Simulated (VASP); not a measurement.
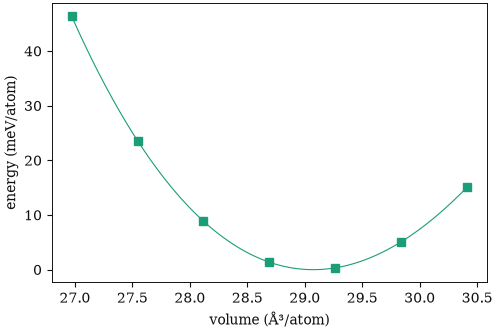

The figure shows the energy against volume for MoSe₂, space group P-3m1 (No. 164).

Starting cell:
```xyz
12
Lattice="3.3212 0.0000 0.0000 -1.6606 2.8762 0.0000 0.0000 0.0000 36.0445" Properties=species:S:1:pos:R:3 pbc="T T T"
Mo    0.0000    1.9175    3.4039
Mo    0.0000    1.9175   25.8604
Mo    1.6606    0.9587   10.1841
Mo    1.6606    0.9587   32.6406
Se    1.6606    0.9587    1.7494
Se    1.6606    0.9587   24.2081
Se    0.0000    1.9175    8.5294
Se    0.0000    1.9175   30.9862
Se    1.6606    0.9587    5.0583
Se    1.6606    0.9587   27.5151
Se    0.0000    1.9175   11.8364
Se    0.0000    1.9175   34.2951
```

Computed with VASP 6.6.1: plane-wave DFT, no spin polarisation; energies at scaled volumes of the given cell, shape and fractions fixed, counted from the fit's minimum, third-order Birch-Murnaghan fit. Level: PBE.

- k mesh: 9×9×1
- occupations: Fermi–Dirac
- smearing width: 0.05 eV
- potentials: VASP PAW PBE potentials, recommended
- wave cutoff: 520 eV

From this curve and the settings, what does the calculation give for the pressure at the same points?

The pressure falls from 7.55 GPa at volume 26.97 Å³/atom to −3.48 GPa at 30.41 Å³/atom, and changes sign near 29.07 Å³/atom.

| volume (Å³/atom) | pressure (GPa) |
| --- | --- |
| 26.97 | 7.55 |
| 27.54 | 5.18 |
| 28.12 | 3.05 |
| 28.69 | 1.14 |
| 29.27 | −0.57 |
| 29.84 | −2.11 |
| 30.41 | −3.48 |

Note: the atomic fractions, and in a volume scan the shape, are frozen while scaling, which makes layered, chain and framework solids too stiff.

Wall-clock times with 12 atoms in the input: PBE equation of state (7 runs), 4.3 to 43 min each; PBE single point, 6.8 min. They ran on one MPI rank of Intel Xeon 6975P-C (Granite Rapids). Launch command: `mpirun -np 1 vasp_std > vasp.out`. Each time covers all that its run computed. The hosts were shared with other jobs.
